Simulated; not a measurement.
```yaml
crystal:
  lattice:
    - [4.26751, 0.00000, 0.00000]
    - [0.00000, 4.26751, 0.00000]
    - [0.00000, 0.00000, 4.26751]
  atoms:
    - { symbol: Zn, position: [0.00000, 0.00000, 0.00000] }
    - { symbol: Zn, position: [0.50000, 0.50000, 0.00000] }
    - { symbol: Zn, position: [0.50000, 0.00000, 0.50000] }
    - { symbol: Zn, position: [0.00000, 0.50000, 0.50000] }
    - { symbol: O, position: [0.50000, 0.00000, 0.00000] }
    - { symbol: O, position: [0.00000, 0.50000, 0.00000] }
    - { symbol: O, position: [0.00000, 0.00000, 0.50000] }
    - { symbol: O, position: [0.50000, 0.50000, 0.50000] }
```

Space group Fm-3m; a structure from a database of computed crystals, not necessarily the ambient phase.

Method: DFT r2SCAN, scalar-relativistic, plane waves, PAW.

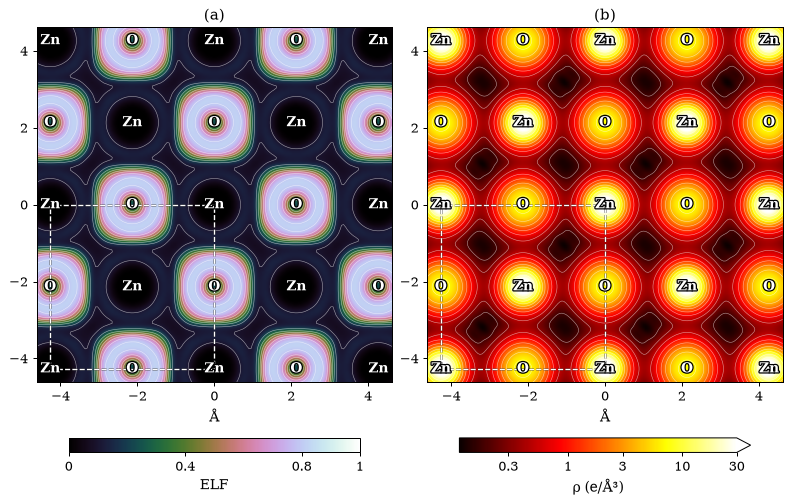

ZnO. (a) electron localisation function; (b) valence electron density on the (100) plane of the conventional cell.

In a PAW calculation such maps are meaningful between the atoms, not at the nuclei.

Describe what can be read from this map.

Atoms in the plane: Zn and O.
Zn–O (2.13 Å): ρ at the midpoint is about 0.41 e/Å³; the ELF peaks at about 0.80 in the valence shell of O, 0.6 Å from its nucleus, and is about 0.15 at the midpoint; no localised pair shows between them.
Between the atoms the lowest density in this plane is 0.11 e/Å³.

How much charge does the calculation move between the atoms?

Electrons move from Zn towards O. Bader charges: Zn +1.34 and O −1.34 e.

Timing: the r2SCAN single point behind this (2 atoms in its input) took 12 s of wall time on one thread of AMD EPYC 9R45 (Zen 5). The command was `dft run input.yaml --threads 1 --pin off --max-ram 2560MiB --backend cpu --events-out ev --progress --plain --runs-dir out`. The host was shared with other jobs. The program was a development build.
